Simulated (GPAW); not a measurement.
System: zincblende AlAs, space group F-43m (No. 216), 2 atoms in the primitive cell; cubic a = 5.661 Å. Starting point: LDA, the program's PAW data sets (release 1.2.1) made for this functional, no spin polarisation, no spin-orbit coupling, 5×5×5 k mesh, 500 eV cutoff, Fermi-Dirac smearing of 0.001 eV (GPAW 26.7.0). Many-body step: G0W0 with response cutoff 250 eV, frequency model plasmon pole and response bands 407, extrapolated in the response cutoff.

In LDA the smallest gap over these k points is 1.54 eV, with direct gaps of 1.86 eV at Γ and 3.58 eV at (0.40, 0.40, 0.00).

Q: What does G0W0 give?

A: Over the k points that were corrected, the smallest gap goes from 1.54 eV in LDA (Γ to (0.40, 0.40, 0.00)) to 2.23 eV in G0W0 (Γ to (0.40, 0.40, 0.00)), a change of +0.69 eV (+45 %). Counted from the valence top, the lowest empty level moves by +1.14 eV at Γ and +0.69 eV at (0.40, 0.40, 0.00): a spread of 0.45 eV on a mean of 0.91 eV, so one scissor shift doesn't describe them. Only one empty level a point was corrected, so a higher one could drop under them. The top filled level also moves against the valence top, by −0.13 eV at (0.40, 0.40, 0.00). The quasiparticle weight (renormalisation factor) lies between 0.77 and 0.80 for the top filled and first empty levels.

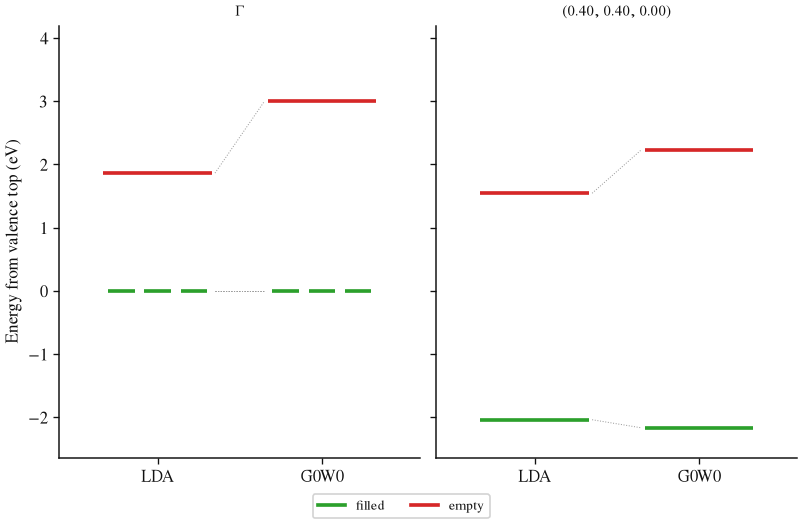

Levels at Γ and (0.40, 0.40, 0.00) in LDA and in G0W0, each set counted from its own valence top. Only the states that were corrected are drawn, so degenerate partners can be missing. Degenerate partners of corrected states are drawn at the same energy.

```csv
k point,LDA direct gap (eV),G0W0 direct gap (eV)
Γ,1.86,3.00
"(0.40, 0.40, 0.00)",3.58,4.40
```

The k mesh is coarse. The quasiparticle gap is taken among the few k points that were corrected. The long-wavelength limit can be off by a per cent or two. An odd mesh through Γ misses points on the zone boundary, where band edges often lie. Spin-orbit coupling is left out, which matters for As. The mesh is finite, so these values aren't fully converged.

Run time: the GPAW run behind this (2 atoms in its input) took 45 min of wall time on one thread of Intel Xeon 6975P-C (Granite Rapids). The host was shared, so the time is rough.
